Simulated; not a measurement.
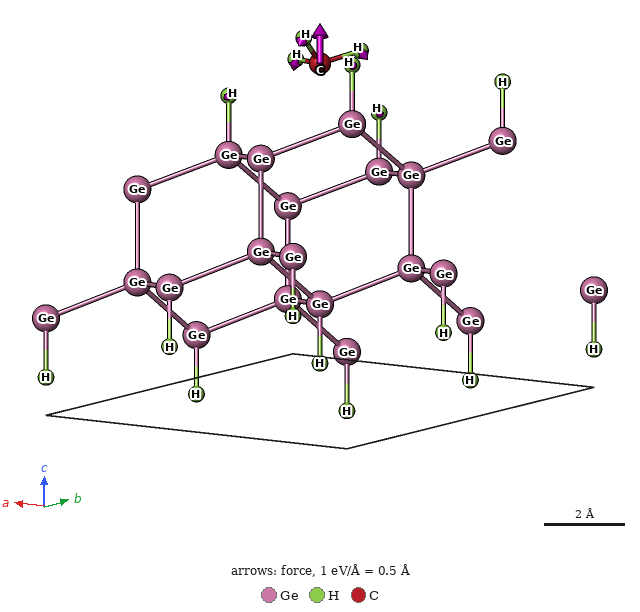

Starting geometry of a slab of composition Ge16H11C (cut from the Fd-3m phase) with the computed forces as purple arrows. Style: ball-and-stick. Shown: the cell of the calculation, outlined in the plane, without the vacuum (origin shifted), from a free direction.

Case: 1 CH3 a cell, anchor, over a hollow H-H-H site. The slab is the (1 1 1) face of Ge with CH3 on it. 8 atoms are held fixed.

Theory: DFT PBE+D3(BJ), scalar-relativistic, plane waves, PAW. (plane-wave cutoff 420 eV; k-point mesh 3 × 3 × 1; occupations gaussian; smearing width 0.1 eV; collinear spin; dipole correction; atoms relaxed in a fixed cell; force threshold 0.04 eV/Å; at most 100 steps)

> Is this structure relaxed? If not, where do the atoms go?

It isn't relaxed: the largest force vector, on the C atom, is 2.14 eV/Å. The final displacements follow the starting forces only in part (cosine between the two patterns 0.31). The largest move is that of the C atom, 1.08 Å along the normal (+c). Largest moves by element: C 1.08 Å, H 0.78 Å, Ge 0.01 Å. The cell stays as it was. Near-neighbour distances that change, for instance: Ge–Ge 2.448 → 2.440 Å, C–H 1.090 → 1.085 Å. Bond angles that change, for instance: H–C–H 108.9° → 120.0°. The energy falls by 0.515 eV per cell of the calculation in 8 accepted moves (10 points after the start). The largest force component left free by the constraints goes from 2.1 to 0.02 eV/Å. The line search rejected the trial step at point 9 of the run, counted from 0. 1 step only repeated the SCF at the same geometry. The forces were under the threshold at step 6 (counted from 0), but the run went on from there. The run took 3.8 min on 8 threads of Arm Neoverse V2, on a shared host, peak memory 5 GiB.

Limits of the set-up: the periodic images lie only 8.1 Å apart, so the values are limited by the cell's size.
